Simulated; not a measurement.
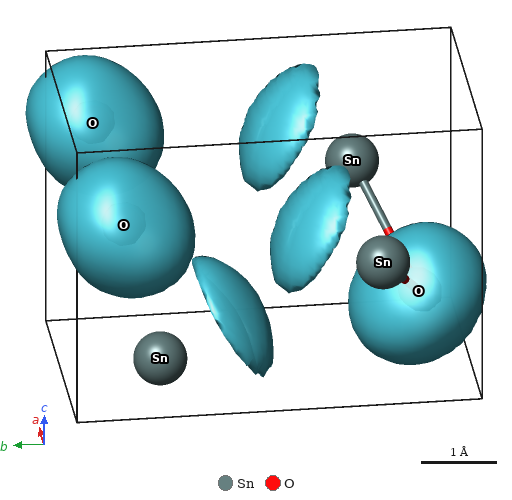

SnO. Isosurface of the electron localisation function at 0.6 (cyan), seen at an oblique angle. Core shells and regions of very low density are left out. Sticks mark near contacts.

Space group Pmn2₁; a cell that goes back to a database of computed crystals (as listed there, or changed since), not necessarily the ambient phase; started from the database structure prototype, which need not be the ambient phase; changed on purpose from its base cell (biaxial xy strain -5.3%); computed pressure about 5 GPa in this cell.

Method: DFT, HSE06, plane waves, PAW.

Core electrons are frozen (PAW), and the valence fields are smoothed inside the atomic spheres.

```yaml
crystal:
  lattice:
    - [3.12772, 0.00000, 0.00000]
    - [0.00000, 5.45197, 0.00000]
    - [0.00000, 0.00000, 4.00081]
  atoms:
    - { symbol: Sn, position: [0.00000, 0.24410, 0.52789] }
    - { symbol: Sn, position: [0.50000, 0.75590, 0.02789] }
    - { symbol: O, position: [0.00000, 0.88363, 0.72211] }
    - { symbol: O, position: [0.50000, 0.11637, 0.22211] }
```

Describe the localisation domains.

The ELF exceeds this value in two lobes on Sn, pointing away from the bonds (lone pairs) and two regions wrapped around O (the valence shell of each), counted in one cell of 4 atoms. Regions shared between cells count once.

Values along some short contacts:
Sn–O (2.10 Å): the ELF peaks at about 0.80 in the valence shell of O, 0.6 Å from its nucleus, and is about 0.20 at the midpoint; no localised pair shows between them.

Metal or insulator at this level of theory?

It is gapped, with a Kohn–Sham gap of 1.6 eV at the computed k-points (the band edges may lie off the mesh, which would make the gap smaller).

Timing: the HSE06 single point behind this (4 atoms in its input) needed 91 s on 4 threads of Intel Xeon Platinum 8375C (Ice Lake), with a peak memory of 1.9 GiB. Command: `dft run input.yaml --threads 4 --pin off --max-ram 4608MiB --backend cpu --events-out ev --progress --plain --runs-dir out`. The host was shared, so the time is rough. The program was a development build.
